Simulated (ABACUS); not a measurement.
**Energy of CoO along an even scaling of the cell**

System: CoO (4 atoms in the cell).
Method: Kohn-Sham DFT of a periodic cell, PBE, PseudoDojo NC SR 0.4.1 PBE standard, spin-polarised (ABACUS 3.10.1).

The 7 runs differ only in the geometry, by an even scaling of the cell at fixed fractional positions. The structure derives from a Materials Project entry.

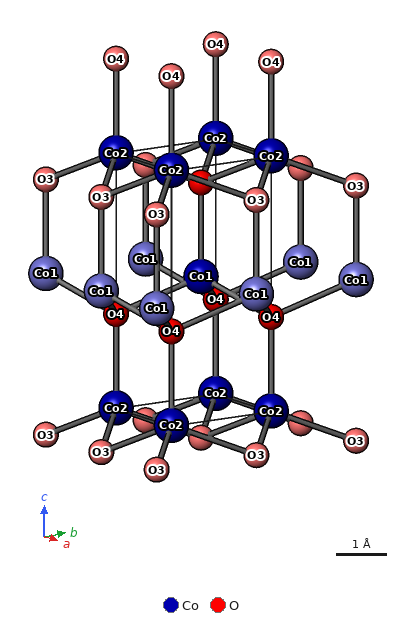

Figure 1. The structure of run 4 (ball-and-stick view of the cell of the calculation, seen slightly off an axis; neighbours outside the cell are drawn fainter; atoms are numbered from 1 in the order of the input).

**Input file of run 4**
```
INPUT_PARAMETERS
suffix              CoO
calculation         scf
basis_type          lcao
pseudo_dir          ./
orbital_dir         ./
symmetry            1
dft_functional      pbe
ecutwfc             100
pseudo_rcut         10
nspin               2
nbands              30
ks_solver           genelpa
smearing_method     fd
smearing_sigma      0.00367493
scf_thr             1e-07
scf_nmax            100
mixing_type         broyden
mixing_beta         0.4
cal_force           1
cal_stress          1
out_mul             1
```

**File STRU of run 4**
```
ATOMIC_SPECIES
Co 58.9332 Co.upf
O 15.9990 O.upf

NUMERICAL_ORBITAL
Co_confined-atom_7au_4s3p3d1f.orb
O_confined-atom_6au_3s3p2d1f.orb

LATTICE_CONSTANT
1.8897261246

LATTICE_VECTORS
3.1976457435 0.0000000000 0.0000000000
-1.5988228718 2.7692424462 0.0000000000
0.0000000000 0.0000000000 5.2287097100

ATOMIC_POSITIONS
Direct

Co
0.0
2
0.3333333333 0.6666666667 0.5033624100 1 1 1 mag 2
0.0000000000 0.0000000000 0.0034741400 1 1 1 mag 2

O
0.0
2
0.3333333333 0.6666666667 0.8715556000 1 1 1 mag 0
0.0000000000 0.0000000000 0.3716088500 1 1 1 mag 0
```

**File KPT of run 4**
```
K_POINTS
0
Gamma
10 10 5 0 0 0
```

Command:
```bash
OMP_NUM_THREADS=1 mpirun -np 4 abacus > log
```

Lattice vectors (Å) and fractional positions of run 4:
```
   3.197646    0.000000    0.000000
  -1.598823    2.769242    0.000000
   0.000000    0.000000    5.228710
Co  0.333333  0.666667  0.503362
Co  0.000000  0.000000  0.003474
O   0.333333  0.666667  0.871556
O   0.000000  0.000000  0.371609
```

Run 5 differs from it as follows:
```diff
-3.1976457435 0.0000000000 0.0000000000
--1.5988228718 2.7692424462 0.0000000000
-0.0000000000 0.0000000000 5.2287097100
+3.2188228225 0.0000000000 0.0000000000
+-1.6094114113 2.7875823346 0.0000000000
+0.0000000000 0.0000000000 5.2633379358
```

**Results, with one run withheld**

```csv
run,volume per atom (Å³),"free energy per atom, from the lowest run given (meV)",pressure (GPa),gap on the mesh (eV)
1,10.881,24.66,10.17,0.00
2,11.112,12.21,7.11,0.00
3,11.344,4.05,4.19,0.00
4,11.575,0.00,1.44,0.00
5,11.807,?,?,?
6,12.038,3.16,−3.52,0.09
7,12.270,9.88,−5.72,0.13
```

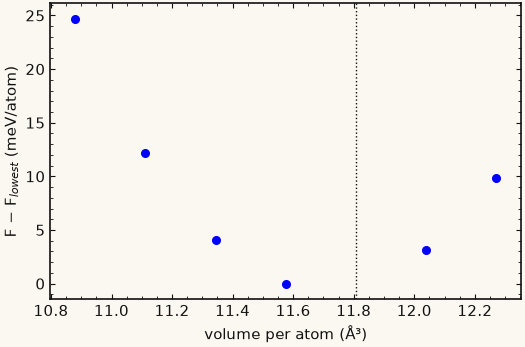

Figure 2. Free energy per atom of the runs given; the dotted line marks run 5.

Fit the runs given and predict run 5.

A cubic polynomial in V^(−2/3) (the Birch–Murnaghan form), fitted to the 6 runs given, misses them by at most 0.01 meV per atom. With x = V^(−2/3) − 0.19606 Å⁻², it reads F = 0.62983 + 1153 x + 2.7442e+05 x² − 1.2199e+06 x³ (meV per atom). At run 5 it gives −0.21 meV per atom, and the run itself gives −0.19. The slope of the fit gives a pressure −dF/dV of −1.12 GPa there, and the run prints −1.14 GPa. The fit has its minimum at 11.704 Å³ per atom, where V d²F/dV² gives 129 GPa. Cell shape and fractional positions are held, so this is the stiffness under even scaling; the relaxed bulk modulus wasn't computed. The gap on the mesh lies between 0.00 eV (run 1) and 0.13 eV (run 7); run 5 has 0.00 eV. These are gaps of this functional on this mesh, which can miss the band edges; they aren't the measured gap.

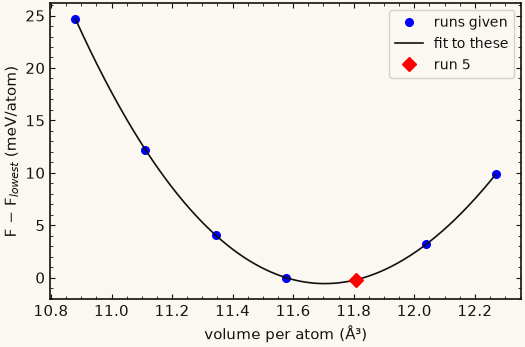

Figure 3. The fit and the withheld run.

**Some lines of the output (run 5)**
```
[...]
 E_Fermi        0.7998774936         10.8828916143
 E_Fermi        0.7998787831         10.8829091592
 E_Fermi        0.7998818852         10.8829513658
 E_Fermi        0.7998821679         10.8829552125
 E_Fermi        0.7998825041         10.8829597863
 E_Fermi        0.7998824699         10.8829593203
 E_Fermi        0.7998826550         10.8829618390
 E_Fermi        0.7998826356         10.8829615758
 E_KS(sigma->0) -678.1553012083      -9226.7762253395
 E_Fermi        0.7998825774         10.8829607842
 final etot is -9226.7871569 eV
 EFERMI = 10.882960784 eV
 TOTAL-PRESSURE: -11.409673 KBAR
 !FINAL_ETOT_IS -9226.7871569290946354 eV
```

Notes: Points of doubt noted for this run: home made orbitals.

Wall time of the runs with 4 atoms in the input: PBE single point, 57 s; PBE equation of state (6 runs), 57 to 62 s each. They ran on 4 MPI ranks of AMD EPYC 7B13 (Zen 3). Each time covers all that its run computed. The hosts were shared, so the times are rough.
